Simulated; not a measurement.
System: CaAlSiH, space group P3m1 (No. 156).

Structure:
```
CELL_PARAMETERS angstrom
4.14328 0.00000 0.00000
-2.07164 3.58819 0.00000
0.00000 0.00000 4.69823
ATOMIC_POSITIONS crystal
Ca 0.00000 0.00000 0.99992
Al 0.66667 0.33333 0.45711
Si 0.33333 0.66667 0.56589
H 0.66667 0.33333 0.08378
```

Calculation: all atoms of one element of a crystal moved along a line, all else fixed, by plane-wave density functional theory with PAW datasets, free energies less that of the undisturbed cell, pressure positive in compression; scalar-relativistic. Level: PBEsol, no spin polarisation.

wave cutoff 420 eV; k mesh 9×9×8; occupations Gaussian; smearing width 0.03 eV; k shift (0, 0, 0) (mesh steps); start as given; moved element Al; direction (0, 0, −1) (Cartesian unit vector).

Describe the result: the energy change, force along the direction (sum over moved atoms), pressure and gap on the k mesh against displacement. The displacement takes the values −0.1000, −0.0750, −0.0500, −0.0250, 0.0000, 0.0250, 0.0500, 0.0750, 0.0875, 0.1000 Å.

The energy rises on both sides of the starting structure, which is therefore the lowest of these points. The energy change is 0.0258 eV/cell at displacement −0.1000 Å and 0.0490 eV/cell at 0.1000 Å; the lowest computed point is at displacement 0.0000 Å (0.0000 eV/cell). The force along the direction (sum over moved atoms) falls from 0.52 eV/Å at displacement −0.1000 Å to −0.99 eV/Å at 0.1000 Å, and changes sign near −0.008 Å. The pressure rises from −1.918 GPa at displacement −0.1000 Å to −1.250 GPa at 0.1000 Å.

| displacement (Å) | energy change (eV/cell) | force along the direction (sum over moved atoms) (eV/Å) | pressure (GPa) | gap on the k mesh (eV) |
| --- | --- | --- | --- | --- |
| −0.1000 | 0.0258 | 0.52 | −1.918 | 0.072 |
| −0.0750 | 0.0142 | 0.41 | −1.892 | 0.120 |
| −0.0500 | 0.0057 | 0.27 | −1.852 | 0.171 |
| −0.0250 | 0.0008 | 0.12 | −1.798 | 0.224 |
| 0.0000 | 0.0000 | −0.06 | −1.727 | 0.280 |
| 0.0250 | 0.0038 | −0.25 | −1.638 | 0.338 |
| 0.0500 | 0.0128 | −0.47 | −1.530 | 0.399 |
| 0.0750 | 0.0277 | −0.72 | −1.401 | 0.462 |
| 0.0875 | 0.0375 | −0.85 | −1.329 | 0.494 |
| 0.1000 | 0.0490 | −0.99 | −1.250 | 0.527 |

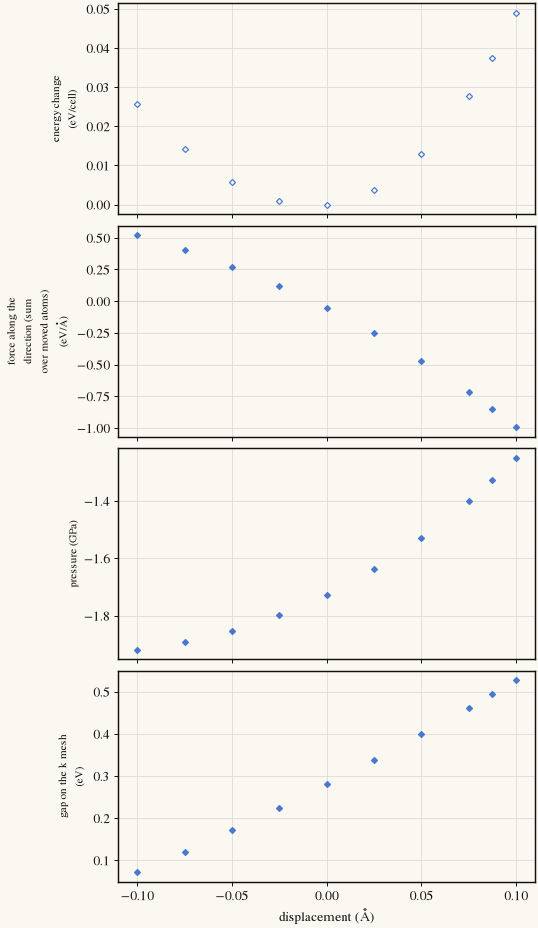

Note: odd k mesh can miss points on the zone edge; reference crystal is not relaxed.

Cost: 10 of the runs behind this (PBEsol single point; inputs of 4 atoms) took 7.1 to 8.2 s of wall time each (median 7.7 s), on one thread (processor not recorded). The program was a development build.
